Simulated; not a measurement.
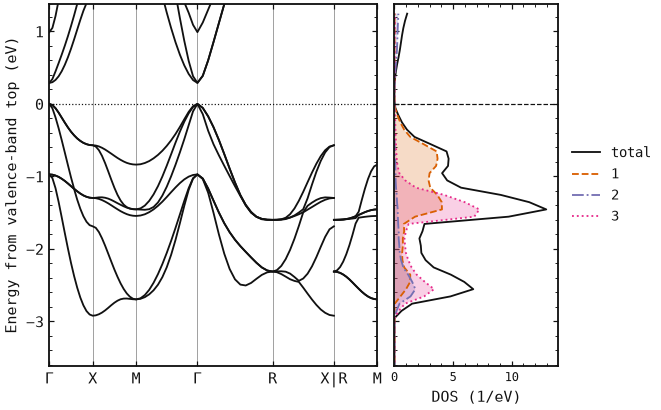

Band structure and density of states. Energies are counted from the top of the valence band. The partial curves are projected on Löwdin-orthogonalised atomic shells; they sum to less than the total at higher energies, where shells without a projector contribute.

System: Sr3SbN, space group Pm-3m (No. 221), 5 atoms in the cell.

Computed with an electronic-structure code: DFT PBE, scalar-relativistic, plane waves, PAW, no spin polarisation, 8×8×8 k mesh, 420 eV cutoff, Gaussian smearing of 0.01 eV.

**Assign each number in the legend. The candidates: N 2p, Sb 5p, Sr 5s.**

1 is N 2p; 2 is Sr 5s; 3 is Sb 5p.

**Metal, semiconductor or insulator, and what is the gap?**

The material is gapped. The gap along this path is 0.29 eV and direct: both edges lie at Γ.

Spin-orbit coupling is left out, which matters for Sb.

Run time: a run of the PBE single point behind this (5 atoms in its input) took 61 s of wall time on one thread of Arm Neoverse V2. The host was shared, and the program was a development build.
